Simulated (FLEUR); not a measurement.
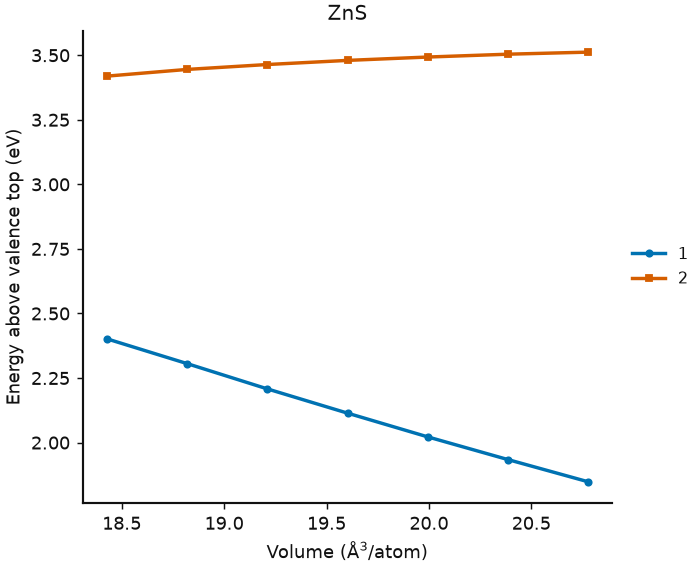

Lowest conduction level at each named k point, counted from the valence-band top at Γ. The curves are numbered.

System: wurtzite ZnS, space group P6_3mc, 4 atoms in the cell. The cell is scaled at fixed shape and fractional positions. At 19.60 Å³/atom, a = 3.811 Å, c = 6.234 Å (hexagonal axes). Method: PBEsol, all-electron, no spin polarisation, no spin-orbit coupling, 8×8×5 k mesh (FLEUR MaX-R8.1 (later development tree)).

### Which curve belongs to which k point: M and Γ?

1 is Γ; 2 is M. Γ falls by 0.55 eV and M rises by 0.09 eV.

### Which of these conduction levels is lowest, and does that change?

The lowest is the one at Γ, over the whole range, so among these points the gap stays direct.

The valence top at Γ is twofold at 18.43 Å³/atom and single at 20.78 Å³/atom, so the reference level changes its character along the series. LDA, GGA and most meta-GGA functionals understate gaps. The usual form of ZnS is zincblende, though both occur.

Wall time of the runs with 4 atoms in the input: PBEsol single point, 3.4 min; PBEsol equation of state (6 runs), 2.7 to 4 min each. They ran on 4 MPI ranks of Intel Xeon 6975P-C (Granite Rapids). The times give a sense of scale, and aren't a controlled comparison. The hosts were shared with other jobs.
